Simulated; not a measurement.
Read the following structure.

```xyz
5
Lattice="2.8843 0.0000 0.0000 0.0000 9.3368 0.0000 -1.4422 0.0000 2.4979" Properties=species:S:1:pos:R:3 pbc="T T T"
Al    1.4422    7.9363    2.4979
Al    1.4422    1.4004    2.4979
O     0.0000    7.2610    1.6653
O     1.6543    0.0000    1.0448
O     0.0000    2.0757    1.6653
```

Describe what this structure looks like.

Answer. The structure is one of Al₂O₃. It takes space group Pm (No. 6) on a primitive monoclinic lattice. Counting shared atoms by their share gives 2 Al, 3 O, or 5 atoms. Around each Al lie five O at 1.80 to 2.14 Å. O takes two kinds of site: 2c with three Al in a trigonal pyramidal arrangement at 1.80 Å; 1a with four Al at 2.03 to 2.14 Å. The contacts within bonding distance build Al2O3 layers parallel to (010).

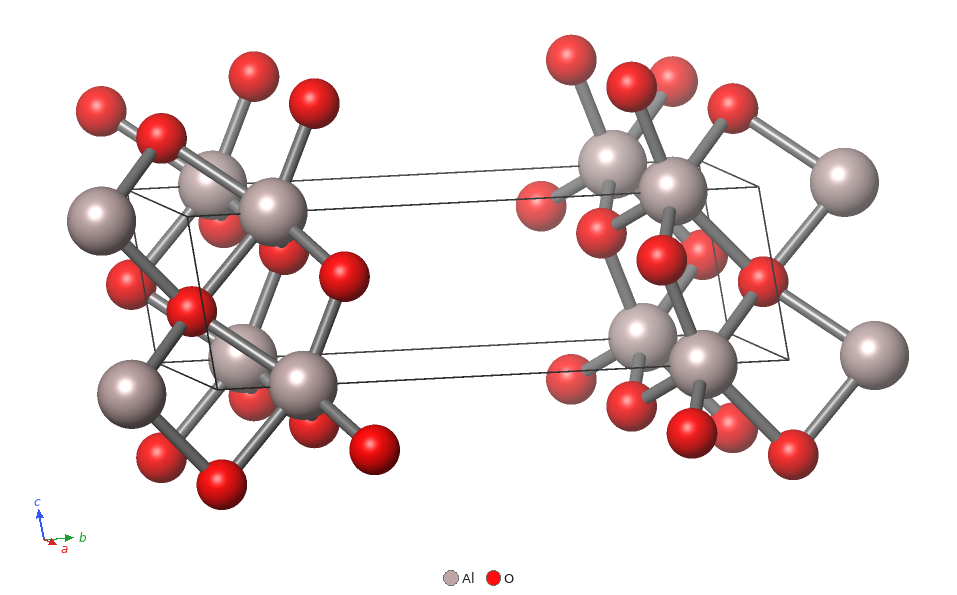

Ball-and-stick drawing of the structure, looking slightly off an axis. Thin lines show the conventional unit cell, with boundary atoms drawn in all their periodic places. Neighbours across the faces are drawn wherever a bond reaches them.

The initial geometry was a structure listed in the Materials Project. The cell was then strained or its atoms displaced on purpose. It was run through an electronic-structure code as a DFT input.

At this level of theory the cell isn't at rest (stretched, at -6 GPa and force components up to 0.8 eV/Å), so its distances can differ from those at equilibrium, the more so the softer the solid.

Run time: the LDA single point behind this (5 atoms in its input) took 43 s (wall time) on one thread of Intel Xeon at 2.5 GHz (Skylake/Cascade Lake), with a peak memory of 0.53 GiB. Launch command: `dft run input.yaml --threads 1 --pin off --max-ram 2560MiB --backend cpu --events-out ev --progress --plain --runs-dir out`. The host was shared, so the time is rough. The program was a development build.
